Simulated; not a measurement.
## LuN: single-point calculation

- system: LuN (Fm-3m, 2 atoms in the cell)
- method: DFT, PBE, all-electron LAPW, scalar-relativistic, no spin polarisation

The structure derives from an entry of the Crystallography Open Database. It belongs to a series of runs on one base structure; here: inner shells corrected to Dirac's equation. Figures and captions count atoms from 1; the log counts them from 0 in places.

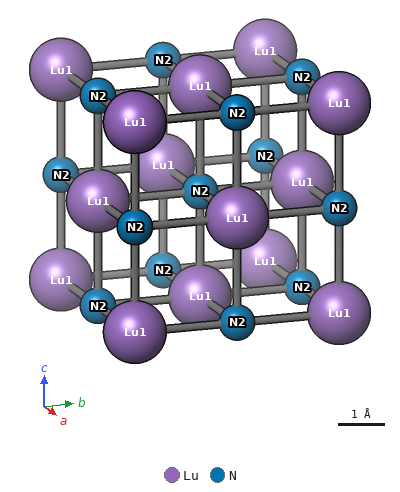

The structure as given in the input (ball-and-stick view of the cell 4 times as large as that of the calculation, set on its symmetry axes, seen slightly off an axis; atoms are numbered from 1 in the order of the input). An atom can appear more than once, as a periodic image. Near neighbours in the periodic cell (some may lie outside the picture): Lu has 6 N at 2.38 Å; N has 6 Lu at 2.38 Å.

Input
```yaml
crystal:
  lattice:
    - [0.0, 2.383, 2.383]
    - [2.383, 0.0, 2.383]
    - [2.383, 2.383, 0.0]
  atoms:
    - { symbol: Lu, position: [0.0, 0.0, 0.0] }
    - { symbol: "N", position: [0.5, 0.5, 0.5] }
kpoints:
  mp_grid: { grid: [9, 9, 9] }
scf:
  occupations: { method: fermi_dirac, width: 0.03 }
hamiltonian:
  xc: pbe
  pseudopotentials:
    kind: all_electron
    lapw: { basis_error: 0.00025 }
    dirac_shells: { Lu: ["4p", "3d"] }
output:
  forces: true
  stress: true
  eigenvalues: true
```

Launched with:
```bash
dft run input.yaml --threads 1 --pin off --max-ram 2048MiB --backend cpu --events-out ev --progress --plain --runs-dir out
```

Log
```
LAPW: plane waves up to 9.681 Å⁻¹, error target 2.5e-4 eV per atom; small_component_spin mean_spin; N in spheres of 1.014 Å, 7 of its electrons in bands, Dirac shells []; Lu in spheres of 1.369 Å, 41 of its electrons in bands, Dirac shells [2p, 3p, 4p, 3d] (how accurate: hamiltonian.pseudopotentials.lapw.basis_error, Limitations)
Engine: dft, aarch64-unknown-linux-gnu
Pseudopotentials: kind: all_electron
Pseudopotential: Lu, LAPW, valence charge 41, lapw/all_electron/scalar/gaussian/Lu, Koelling and Harmon's equation with Dirac's for 2p 3p 4p 3d, gaussian nucleus
Pseudopotential: N, LAPW, valence charge 7, lapw/all_electron/scalar/gaussian/N, Koelling and Harmon's equation, gaussian nucleus
Functional definition: PBE
  parameter kappa = 0.804
  parameter beta = 0.06672455060314922
  exchange = pbe_x(kappa = kappa, mu = beta*pi^2/3)
  correlation = pbe_c(beta = beta)
Crystal: 2 atoms, lattice volume = 27.065 Å³
Basis set: ecut = 357.0512394607136 eV, 411 PW (Γ), exchange–correlation at level 2
Bands: 29, of which v1, the nominal top of the filled ones, is band 24 counted from 1 (23 counted from 0)
Symmetry: 48 space group operations
Space group: Fm-3m (ITA 225), of the structure as read, at distance tolerance 3.0e-5 Å
k-points: 35 of 729
Non-local potential: Lu, projectors of the file, none
Non-local potential: N, projectors of the file, none
Initial density: superposition of atomic densities (chi_scale 0.1, normalization cell, long waves kept (reshape's long-wave potential 0.00 eV rms))
Initial wavefunctions: plane waves of lowest kinetic energy (no species holds an atomic orbital)
Functional: x = pbe(κ = 0.804, μ = 0.2195149727645171), c = pbe(β = 0.06672455060314922)
iter 1 solved again at ethr=1.20e-2 eV; its pass at ethr=1.00e-1 eV (dr2=5.75e0 eV) is discarded
SCF iter   1: F=—  HF=-398219.031168 eV  |F-HF|=—  |Δ(HF+E_count)|=         —  Δρ=1.22e-1  dr2=5.75e0  ethr=1.20e-2  ⟨swp⟩=2.0  Hψ=6124  notcnv=0
preconditioner: auto → none  [insulator: Δε(μ)=1.241 eV  Ē_g=14.471 eV  σ=0.030 eV  W_gap=1.00  n_scr=14 (ndim 8)  ℏωp=37.8 eV  f_vac=0.000  D(μ)=0.00/eV (n_scr^D=0)  ε∞_Penn≈7.8]
SCF iter   2: F=—  HF=-398218.506327 eV  |F-HF|=—  |Δ(HF+E_count)|=   5.25e-1  Δρ=8.99e-2  dr2=2.74e0  ethr=1.20e-2  ⟨swp⟩=3.0  Hψ=3076  notcnv=0
iter 3 solved again at ethr=2.99e-4 eV; its pass at ethr=5.72e-3 eV (dr2=1.43e-1 eV) is discarded
SCF iter   3: F=—  HF=-398216.695609 eV  |F-HF|=—  |Δ(HF+E_count)|=    1.81e0  Δρ=1.95e-2  dr2=1.43e-1  ethr=2.99e-4  ⟨swp⟩=2.0  Hψ=5394  notcnv=0
SCF iter   4: F=—  HF=-398216.690314 eV  |F-HF|=—  |Δ(HF+E_count)|=         —  Δρ=2.32e-3  dr2=1.13e-3  ethr=2.99e-4  ⟨swp⟩=2.0  Hψ=3255  notcnv=0
the basis was enlarged: its passes take 750.3 KiB over the memory plan, 1 of 1 planned eigensolver slots
SCF iter   5: F=—  HF=-398216.679429 eV  |F-HF|=—  |Δ(HF+E_count)|=   1.09e-2  Δρ=6.70e-3  dr2=1.80e-2  ethr=2.36e-6  ⟨swp⟩=3.0  Hψ=3458  notcnv=0
SCF iter   6: F=—  HF=-398216.674291 eV  |F-HF|=—  |Δ(HF+E_count)|=   5.14e-3  Δρ=5.06e-4  dr2=7.75e-5  ethr=2.36e-6  ⟨swp⟩=3.0  Hψ=3220  notcnv=0
SCF iter   7: F=—  HF=-398216.674247 eV  |F-HF|=—  |Δ(HF+E_count)|=   4.40e-5  Δρ=1.57e-4  dr2=9.05e-6  ethr=1.61e-7  ⟨swp⟩=2.0  Hψ=3082  notcnv=0
SCF iter   8: F=-398216.674244 eV  HF=-398216.674244 eV  |F-HF|=4.37e-9  |Δ(HF+E_count)|=   3.34e-6  Δρ=6.87e-6  dr2=1.37e-8  ethr=1.88e-8  ⟨swp⟩=2.0  Hψ=3081  notcnv=0
SCF 1 converged in 8 iterations: F = -398216.674244 eV  dr2 = 1.37e-8
```

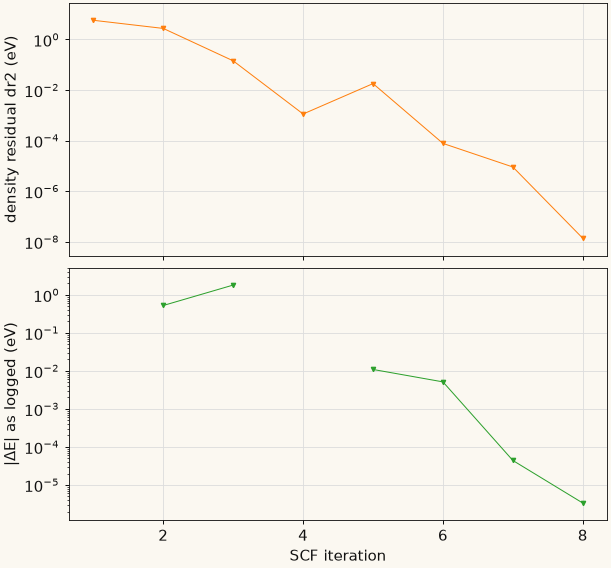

Convergence of the self-consistent field: density residual dr2 and size of the energy change against the SCF iteration. The residual comes down, with one marked jump up, by a factor of about 15, at step 5.

```
SCF converged after 8 iterations
Free energy (F): -398216.674244 eV
Harris-Foulkes:  -398216.674244 eV  (|F-HF|=4.37e-9)
Internal energy: -398216.673780 eV  (E = F + TS)
E sigma→0 (E₀):  -398216.674012 eV
Entropy (-TS):   -0.000464 eV (-0.232 meV/atom)
Fermi energy:    18.064024 eV
--- Per-component energies (eV) ---
  E_band       = -4189.346111
  E_kinetic    = 443560.747551
  E_xc         = -8414.795866
  E_electrostatic = -833362.625465  (all electrons and nuclei)
  E_smearing   = -0.000464  (= −TS)
  E_closure    = 0.000000  (closes the sum)
  E_atoms      = -398200.264002  (free atoms, spherical and without spin; not in F)
  Σ components = -398216.674244   (vs F -398216.674244, Δ=0.00e0)
  Basis errors (estimates in eV, not in F): energy 9.0e-5 per atom: plane waves 8.0e-5 (4.5e-5 summed), levels above the bands 7.5e-82, relativity 2.4e-7, radial functions 9.9e-6, core shells 2.2e-7; eigenvalues (radial functions only) 1.5e-6; not estimated: angular momenta, meshes, grids; target (lapw.basis_error) 2.5e-4; muffin-tin radii N 1.014 Å, Lu 1.369 Å
--- Forces (eV/Å), atoms counted from 1 ---
  atom   1  Lu    -0.00000000    -0.00000000     0.00000000
  atom   2  N      0.00000000    -0.00000000     0.00000000
  max |Σ_I F_I| component: 9.37e-30 eV/Å
--- Stress (GPa, compression-positive) ---
       -0.376291      -0.000000       0.000000
       -0.000000      -0.376291       0.000000
        0.000000       0.000000      -0.376291
  P = ⅓ Tr σ = -0.3763 GPa (-3.763 kbar)
--- Band table (eV; the first three rows and the last of 35) ---
  k-point 0: bands = ["-357.1416", "-332.9879", "-332.9879", "-332.9879", "-167.1063", "-167.1063", "-167.1063", "-167.0931", "-167.0931", "-36.5082", "-6.9727", "-6.9727", "-6.9727", "4.0799", "14.4483", "14.4483", "14.4483", "14.6285", "14.8041", "14.8041", "14.8041", "18.1001", "18.1001", "18.1001", "21.2784", "21.2784", "21.2784", "21.4262", "23.5213"]
  k-point 1: bands = ["-357.1416", "-332.9879", "-332.9879", "-332.9879", "-167.1063", "-167.1063", "-167.1063", "-167.0931", "-167.0931", "-36.5028", "-7.0794", "-6.9812", "-6.9812", "4.3017", "14.3971", "14.4619", "14.4619", "14.6361", "14.7899", "14.7899", "14.8046", "17.2106", "17.6362", "17.6362", "21.3437", "21.6269", "21.6269", "22.3195", "24.1916"]
  k-point 2: bands = ["-357.1416", "-332.9879", "-332.9879", "-332.9879", "-167.1063", "-167.1063", "-167.1063", "-167.0931", "-167.0931", "-36.4892", "-7.3369", "-7.0028", "-7.0028", "4.8729", "14.1829", "14.5075", "14.5075", "14.6566", "14.7576", "14.7576", "14.8058", "15.8191", "16.7485", "16.7485", "21.6464", "22.5248", "22.5248", "23.8834", "25.7347"]
  k-point 34: bands = ["-357.1416", "-332.9879", "-332.9879", "-332.9879", "-167.1063", "-167.1063", "-167.1063", "-167.0931", "-167.0931", "-36.4481", "-7.5007", "-7.3954", "-7.2380", "5.4345", "14.3397", "14.6336", "14.6709", "14.7393", "14.7447", "14.7567", "14.7920", "15.3539", "15.9232", "15.9232", "21.7145", "22.9724", "26.0934", "26.6197", "27.2770"]
```

Results in brief

- outcome: converged
- space group (tolerance 0.01 Å): Fm-3m (225)
- electrons in bands (core shells apart): 48
- free energy: −398216.6742 eV
- Fermi energy: 18.064 eV
- pressure: −0.38 GPa
- largest force (length of the vector): under 0.001 eV/Å
- hardware: 1 thread of Arm Neoverse V2, 112 GiB of memory available, shared host
- wall time: 12 s
- peak memory: 0.35 GiB
